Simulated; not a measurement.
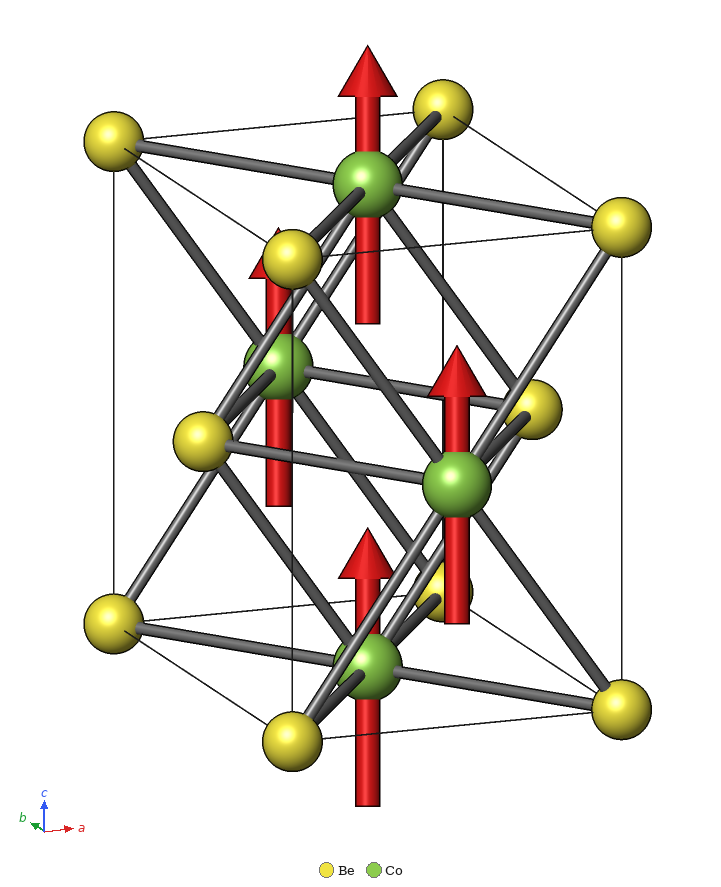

The figure gives a ball-and-stick picture of the atoms, viewed slightly off an axis. The frame is the cell (the run's own, in a reduced setting); atoms at its boundary are shown with their periodic copies. Arrows are the site magnetic moments above 0.25 μB; longer means larger, and red and blue are up and down (without spin-orbit coupling the axis itself is arbitrary).

This is the state reached for BeCo. Calculation details: unnamed code, DFT PBE, scalar-relativistic, plane waves, PAW; E_cut = 420 eV, k-points about 0.24 Å⁻¹ apart, Gaussian smearing of 0.05 eV, collinear spins.

Question: How are the moments ordered?

Answer: Ferromagnetic (within this cell). Site moments: 2 Co +0.4 μB. The net spin moment of the whole cell is 0.8 μB.

The initial geometry was a structure as deposited in the Crystallography Open Database. Earlier steps of the study may have refined or changed the cell and positions. The program was used for an electronic-structure calculation on it.

The PBE single point behind this (4 atoms in its input) needed 73 s (wall time) on 4 threads of Intel Xeon at 2.5 GHz (Skylake/Cascade Lake), with a peak memory of 1.1 GiB. The host was shared, and the program was a development build.
